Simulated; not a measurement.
Single-point calculation of AlN

AlN (P1, 4 atoms in the cell), computed with DFT, PBEsol, plane waves, PAW, no spin polarisation.

The structure derives from an entry of the Crystallography Open Database. Some settings of this run were made unusual or wrong on purpose. Figures and captions count atoms from 1; the log counts them from 0 in places.

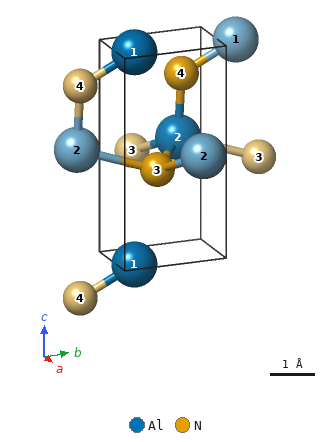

**Figure 1.** The structure as given in the input (ball-and-stick view of the cell of the calculation, set on other vectors, seen slightly off an axis; neighbours outside the cell are drawn fainter; atoms are numbered from 1 in the order of the input). Near neighbours in the crystal (not all of them lie inside the picture): Al has 1 N at 1.49 Å; Al has 4 N at 1.61 to 2.00 Å; N has 3 Al at 1.74 to 2.00 Å; N has 2 Al at 1.49 to 1.61 Å.

Input file:
```yaml
crystal:
  lattice:
    - [3.1136926464, 0.0, 0.0]
    - [-1.5568463232, 2.6965369313, 0.0]
    - [0.0, 0.0, 4.9834165464]
  atoms:
    - { symbol: Al, position: [0.1754725002, 0.501899673, -0.0096120433] }
    - { symbol: Al, position: [0.7039149002, 0.4145741823, 0.5244315953] }
    - { symbol: "N", position: [0.4169351614, 0.8003559818, 0.4182066477] }
    - { symbol: "N", position: [0.7036774382, 0.2831701629, 0.8369738003] }
basis:
  ecutwfc: 420
kpoints:
  mp_grid: { grid: [12, 12, 6] }
hamiltonian:
  xc: pbesol
scf:
  occupations: { method: gaussian, width: 0.05 }
  mixing: { algorithm: anderson, beta: 0.001, ndim: 1 }
  max_iter: 75
output:
  forces: true
  eigenvalues: true
  stress: true
```

Run as:
```bash
dft run input.yaml --threads 2 --pin off --max-ram 5120MiB --backend cpu --events-out ev --progress --plain --runs-dir out
```

What the program printed:
```
Engine: dft, x86_64-unknown-linux-gnu
Pseudopotentials: kind: paw
Pseudopotential: Al, paw, valence charge 3, recommended cutoff 420 eV (normal), Al.paw
Pseudopotential: N, paw, valence charge 5, recommended cutoff 420 eV (normal), N.paw
Functional definition: PBEsol
  exchange = pbesol_x
  correlation = pbesol_c
Crystal: 4 atoms, lattice volume = 41.842 Å³
Basis set: ecut = 420 eV, 809 PW (Γ), exchange–correlation on 48×48×72 points (8 copies of the dense FFT grid, shifted against one another)
Bands: 12, of which v1, the nominal top of the filled ones, is band 8 counted from 1 (7 counted from 0)
Symmetry: 1 space group operations
Space group: P1 (ITA 1), of the structure as read, at distance tolerance 3.5e-5 Å
k-points: 436 of 864 (time reversal used)
Non-local potential: Al, projectors of the file, l = 0: 2, l = 1: 2, l = 2: 1
Non-local potential: N, projectors of the file, l = 0: 2, l = 1: 2, l = 2: 1
PAW form: soft (Blöchl's): semilocal exchange-correlation on the pseudo side does not see the compensation charge
PAW frozen core: Al, regenerated for the run's functional, and the local potential with it (the file was generated under x = pbe(κ = 0.804, μ = 0.2195149727645171), c = pbe(β = 0.06672455060314922))
PAW frozen core: N, regenerated for the run's functional, and the local potential with it (the file was generated under x = pbe(κ = 0.804, μ = 0.2195149727645171), c = pbe(β = 0.06672455060314922))
PAW one-centre angular grid: Al, 110 points (default); XC on 64 Gauss nodes
PAW one-centre angular grid: N, 110 points (default); XC on 64 Gauss nodes
Initial density: superposition of atomic densities (neutral atoms: chi_scale 0, normalization atom), corrected by the library's trained network
Initial wavefunctions: pseudopotential atomic-orbital guess
Functional: x = pbesol(κ = 0.804, μ = 0.12345679012345678), c = pbesol(β = 0.046)
SCF iter   1: F=—  HF=-1806.866583 eV  |F-HF|=—  |Δ(HF+E_count)|=         —  Δρ=9.89e-3  dr2=4.88e-2  ethr=1.77e-3  ⟨swp⟩=5.8  Hψ=35930  notcnv=0
preconditioner: auto → none  [insulator: Δε(μ)=2.584 eV  Ē_g=12.073 eV  σ=0.050 eV  W_gap=1.00  n_scr=2 (ndim 1)  ℏωp=23.0 eV  f_vac=0.000  D(μ)=0.00/eV (n_scr^D=0)  ε∞_Penn≈4.6]
SCF iter   2: F=—  HF=-1806.866593 eV  |F-HF|=—  |Δ(HF+E_count)|=   9.61e-6  Δρ=9.86e-3  dr2=4.84e-2  ethr=3.05e-4  ⟨swp⟩=1.0  Hψ=8720  notcnv=0
SCF iter   3: F=—  HF=-1806.866519 eV  |F-HF|=—  |Δ(HF+E_count)|=   7.38e-5  Δρ=9.83e-3  dr2=4.81e-2  ethr=3.03e-4  ⟨swp⟩=1.0  Hψ=5232  notcnv=0
SCF iter   4: F=—  HF=-1806.866444 eV  |F-HF|=—  |Δ(HF+E_count)|=   7.46e-5  Δρ=9.80e-3  dr2=4.78e-2  ethr=3.01e-4  ⟨swp⟩=1.0  Hψ=5232  notcnv=0
SCF iter   5: F=—  HF=-1806.866370 eV  |F-HF|=—  |Δ(HF+E_count)|=   7.41e-5  Δρ=9.77e-3  dr2=4.76e-2  ethr=2.99e-4  ⟨swp⟩=1.0  Hψ=5232  notcnv=0
SCF iter   6: F=—  HF=-1806.866297 eV  |F-HF|=—  |Δ(HF+E_count)|=   7.35e-5  Δρ=9.74e-3  dr2=4.73e-2  ethr=2.97e-4  ⟨swp⟩=1.0  Hψ=5232  notcnv=0
SCF iter   7: F=—  HF=-1806.866224 eV  |F-HF|=—  |Δ(HF+E_count)|=   7.29e-5  Δρ=9.72e-3  dr2=4.70e-2  ethr=2.95e-4  ⟨swp⟩=1.0  Hψ=5232  notcnv=0
SCF iter   8: F=—  HF=-1806.866151 eV  |F-HF|=—  |Δ(HF+E_count)|=   7.27e-5  Δρ=9.69e-3  dr2=4.67e-2  ethr=2.94e-4  ⟨swp⟩=1.0  Hψ=5232  notcnv=0
SCF iter   9: F=—  HF=-1806.866079 eV  |F-HF|=—  |Δ(HF+E_count)|=   7.22e-5  Δρ=9.66e-3  dr2=4.64e-2  ethr=2.92e-4  ⟨swp⟩=1.0  Hψ=5232  notcnv=0
SCF iter  10: F=—  HF=-1806.866007 eV  |F-HF|=—  |Δ(HF+E_count)|=   7.18e-5  Δρ=9.63e-3  dr2=4.61e-2  ethr=2.90e-4  ⟨swp⟩=1.0  Hψ=5232  notcnv=0
SCF iter  11: F=—  HF=-1806.865936 eV  |F-HF|=—  |Δ(HF+E_count)|=   7.12e-5  Δρ=9.60e-3  dr2=4.59e-2  ethr=2.88e-4  ⟨swp⟩=1.0  Hψ=5232  notcnv=0
SCF iter  12: F=—  HF=-1806.865865 eV  |F-HF|=—  |Δ(HF+E_count)|=   7.09e-5  Δρ=9.57e-3  dr2=4.56e-2  ethr=2.87e-4  ⟨swp⟩=1.0  Hψ=5232  notcnv=0
SCF iter  13: F=—  HF=-1806.865795 eV  |F-HF|=—  |Δ(HF+E_count)|=   7.04e-5  Δρ=9.54e-3  dr2=4.53e-2  ethr=2.85e-4  ⟨swp⟩=1.0  Hψ=5232  notcnv=0
SCF iter  14: F=—  HF=-1806.865725 eV  |F-HF|=—  |Δ(HF+E_count)|=   6.98e-5  Δρ=9.52e-3  dr2=4.50e-2  ethr=2.83e-4  ⟨swp⟩=1.0  Hψ=5232  notcnv=0
SCF iter  15: F=—  HF=-1806.865655 eV  |F-HF|=—  |Δ(HF+E_count)|=   6.95e-5  Δρ=9.49e-3  dr2=4.48e-2  ethr=2.81e-4  ⟨swp⟩=1.0  Hψ=5232  notcnv=0
SCF iter  16: F=—  HF=-1806.865586 eV  |F-HF|=—  |Δ(HF+E_count)|=   6.90e-5  Δρ=9.46e-3  dr2=4.45e-2  ethr=2.80e-4  ⟨swp⟩=1.0  Hψ=5232  notcnv=0
SCF iter  17: F=—  HF=-1806.865518 eV  |F-HF|=—  |Δ(HF+E_count)|=   6.86e-5  Δρ=9.43e-3  dr2=4.42e-2  ethr=2.78e-4  ⟨swp⟩=1.0  Hψ=5232  notcnv=0
SCF iter  18: F=—  HF=-1806.865450 eV  |F-HF|=—  |Δ(HF+E_count)|=   6.82e-5  Δρ=9.40e-3  dr2=4.40e-2  ethr=2.76e-4  ⟨swp⟩=1.0  Hψ=5232  notcnv=0
SCF iter  19: F=—  HF=-1806.865382 eV  |F-HF|=—  |Δ(HF+E_count)|=   6.76e-5  Δρ=9.38e-3  dr2=4.37e-2  ethr=2.75e-4  ⟨swp⟩=1.0  Hψ=5232  notcnv=0
SCF iter  20: F=—  HF=-1806.865315 eV  |F-HF|=—  |Δ(HF+E_count)|=   6.72e-5  Δρ=9.35e-3  dr2=4.34e-2  ethr=2.73e-4  ⟨swp⟩=1.0  Hψ=5232  notcnv=0
SCF iter  21: F=—  HF=-1806.865248 eV  |F-HF|=—  |Δ(HF+E_count)|=   6.68e-5  Δρ=9.32e-3  dr2=4.32e-2  ethr=2.71e-4  ⟨swp⟩=1.0  Hψ=5232  notcnv=0
SCF iter  22: F=—  HF=-1806.865182 eV  |F-HF|=—  |Δ(HF+E_count)|=   6.64e-5  Δρ=9.29e-3  dr2=4.29e-2  ethr=2.70e-4  ⟨swp⟩=1.0  Hψ=5232  notcnv=0
SCF iter  23: F=—  HF=-1806.865116 eV  |F-HF|=—  |Δ(HF+E_count)|=   6.59e-5  Δρ=9.27e-3  dr2=4.27e-2  ethr=2.68e-4  ⟨swp⟩=1.0  Hψ=5232  notcnv=0
SCF iter  24: F=—  HF=-1806.865050 eV  |F-HF|=—  |Δ(HF+E_count)|=   6.56e-5  Δρ=9.24e-3  dr2=4.24e-2  ethr=2.67e-4  ⟨swp⟩=1.0  Hψ=5232  notcnv=0
SCF iter  25: F=—  HF=-1806.864985 eV  |F-HF|=—  |Δ(HF+E_count)|=   6.51e-5  Δρ=9.21e-3  dr2=4.21e-2  ethr=2.65e-4  ⟨swp⟩=1.0  Hψ=5232  notcnv=0
SCF iter  26: F=—  HF=-1806.864920 eV  |F-HF|=—  |Δ(HF+E_count)|=   6.47e-5  Δρ=9.18e-3  dr2=4.19e-2  ethr=2.63e-4  ⟨swp⟩=1.0  Hψ=5232  notcnv=0
SCF iter  27: F=—  HF=-1806.864856 eV  |F-HF|=—  |Δ(HF+E_count)|=   6.44e-5  Δρ=9.16e-3  dr2=4.16e-2  ethr=2.62e-4  ⟨swp⟩=1.0  Hψ=5232  notcnv=0
SCF iter  28: F=—  HF=-1806.864792 eV  |F-HF|=—  |Δ(HF+E_count)|=   6.39e-5  Δρ=9.13e-3  dr2=4.14e-2  ethr=2.60e-4  ⟨swp⟩=1.0  Hψ=5232  notcnv=0
SCF iter  29: F=—  HF=-1806.864729 eV  |F-HF|=—  |Δ(HF+E_count)|=   6.35e-5  Δρ=9.10e-3  dr2=4.11e-2  ethr=2.59e-4  ⟨swp⟩=1.0  Hψ=5232  notcnv=0
SCF iter  30: F=—  HF=-1806.864666 eV  |F-HF|=—  |Δ(HF+E_count)|=   6.29e-5  Δρ=9.08e-3  dr2=4.09e-2  ethr=2.57e-4  ⟨swp⟩=1.0  Hψ=5232  notcnv=0
SCF iter  31: F=—  HF=-1806.864656 eV  |F-HF|=—  |Δ(HF+E_count)|=   9.44e-6  Δρ=9.05e-3  dr2=4.06e-2  ethr=6.25e-6  ⟨swp⟩=1.0  Hψ=12208  notcnv=0
Mixer restart at iter 31: flushing history
iteration 31: the SCF's residuals had fallen too slowly under its mixing. It goes on by minimising its free energy, and can end on another state than longer mixing would; under `scf.algorithm: density_mixing` no SCF does so, but by `scf.convergence.dm_fallback`
SCF iter  32: F=—  HF=-1806.861563 eV  |F-HF|=—  |Δ(HF+E_count)|=   3.09e-3  Δρ=7.71e-3  dr2=2.16e-2  ethr=6.25e-6  ⟨swp⟩=3.0  Hψ=55041  notcnv=0
SCF iter  33: F=—  HF=-1806.854959 eV  |F-HF|=—  |Δ(HF+E_count)|=   6.60e-3  Δρ=9.04e-4  dr2=7.33e-4  ethr=6.25e-6  ⟨swp⟩=3.0  Hψ=32056  notcnv=0
SCF iter  34: F=—  HF=-1806.854753 eV  |F-HF|=—  |Δ(HF+E_count)|=   2.06e-4  Δρ=2.24e-4  dr2=3.18e-5  ethr=4.58e-6  ⟨swp⟩=3.0  Hψ=26890  notcnv=0
SCF iter  35: F=—  HF=-1806.854744 eV  |F-HF|=—  |Δ(HF+E_count)|=   9.39e-6  Δρ=3.72e-5  dr2=9.40e-7  ethr=1.99e-7  ⟨swp⟩=2.0  Hψ=18640  notcnv=0
SCF iter  36: F=-1806.854744 eV  HF=-1806.854744 eV  |F-HF|=1.17e-8  |Δ(HF+E_count)|=   3.03e-7  Δρ=6.65e-6  dr2=1.44e-8  ethr=6.25e-10  ⟨swp⟩=3.0  Hψ=19238  notcnv=0
SCF iter  37: F=-1806.854744 eV  HF=-1806.854744 eV  |F-HF|=1.17e-8  |Δ(HF+E_count)|=  2.05e-12  Δρ=6.66e-6  dr2=1.44e-8  ethr=9.00e-11  ⟨swp⟩=2.0  Hψ=19081  notcnv=0
SCF 1 converged in 37 iterations: F = -1806.854744 eV  dr2 = 1.44e-8
  greatest PAW one-centre occupation: 0.819 electrons in one spin orbital (limit 2), on the N atom at site 3 (counted from 0), in its partial waves of l = 0
```

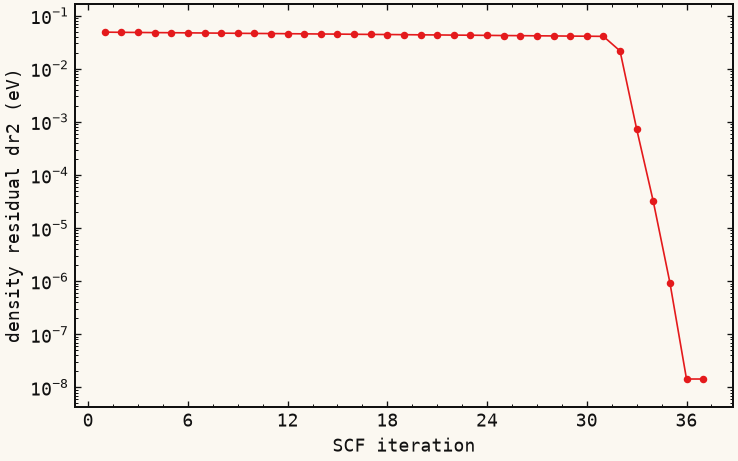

**Figure 2.** Convergence of the self-consistent field: density residual dr2 against the SCF iteration. The residual lingers near 0.04 from about step 1 to 32 before it falls again.

```
SCF converged after 37 iterations
Free energy (F): -1806.854744 eV
Harris-Foulkes:  -1806.854744 eV  (|F-HF|=1.17e-8)
Internal energy: -1806.854744 eV  (E = F + TS)
E sigma→0 (E₀):  -1806.854744 eV
Fermi energy:    8.694543 eV
--- Per-component energies (eV) ---
  E_band       = 28.824048
  E_kinetic    = 323.772215
  E_local      = -490.179567  (includes V_loc(G=0)·N_el)
  E_nonlocal   = 116.433536
  E_hartree    = 171.657021
  E_xc         = -202.311106
  E_vxc        = -215.879124  (∫ρ·V_xc dr)
  E_paw        = -1157.463066  (= ΣΔE_a)
  E_vpaw       = -48.635923  (= ΣTr[D̂ρ^β])
  E_aug_tail   = 0.000187  (compensation charges beyond the density's cutoff)
  E_ewald      = -568.858439
  E_core_change = 0.094476  (= ΣΔE_core)
  E_smearing   = -0.000000  (= −TS)
  E_closure    = -0.000000  (closes the sum)
  Σ components = -1806.854744   (vs F -1806.854744, Δ=0.00e0)
--- Forces (eV/Å), atoms counted from 1 ---
  atom   1  Al    12.65277255     7.29165954     7.75989062
  atom   2  Al    -0.34406531     3.57639932    -6.31685926
  atom   3  N     -0.81369862    -4.37915706    -3.80831805
  atom   4  N    -11.49509500    -6.48896450     2.36523845
  max |Σ_I F_I| component: 8.64e-5 eV/Å
--- Stress (GPa, compression-positive) ---
       33.580239      19.412229      37.675024
       19.412251      18.316327      15.125856
       37.675082      15.125822      58.533717
  P = ⅓ Tr σ = 36.8101 GPa (368.101 kbar)
--- Band table (eV; the first three rows and the last of 436) ---
  k-point 0: bands = ["-8.4348", "-5.7179", "0.9481", "5.5079", "6.0025", "6.7457", "7.2051", "7.3536", "10.0216", "13.3453", "15.5170", "17.4788"]
  k-point 1: bands = ["-8.3616", "-5.8927", "1.2968", "5.4009", "5.9959", "6.5620", "7.0296", "7.2565", "10.4900", "13.2648", "15.5210", "17.5545"]
  k-point 2: bands = ["-8.1866", "-6.2535", "2.1812", "4.7740", "5.8941", "6.3164", "6.9046", "7.2069", "11.3533", "12.9582", "15.6388", "17.5925"]
  k-point 435: bands = ["-6.6537", "-5.1123", "1.1316", "2.1527", "4.5613", "4.7724", "6.1194", "6.5435", "11.4315", "12.8571", "13.7621", "16.3313"]
```

Outcome:

```json
{"quantity": "outcome", "value": "converged"}
{"quantity": "space group (tolerance 0.01 Å)", "value": "P1 (1)"}
{"quantity": "electrons treated", "value": "16"}
{"quantity": "free energy", "value": "−1806.8547 eV"}
{"quantity": "Fermi energy", "value": "8.695 eV"}
{"quantity": "gap on the k-point mesh", "value": "2.65 eV"}
{"quantity": "pressure", "value": "36.81 GPa"}
{"quantity": "largest force (length of the vector)", "value": "16.537 eV/Å"}
{"quantity": "hardware", "value": "2 threads of Intel Xeon @ 2.70GHz, 189 GiB of memory available, shared host"}
{"quantity": "wall time", "value": "46 s (CPU time 89 s)"}
{"quantity": "peak memory", "value": "0.8 GiB"}
```

Notes:

The input was spoiled on purpose: mixing far too weak (`scf.mixing`). It hardly changed the energy here: the run converged to that of the sound run within 1 meV per atom.
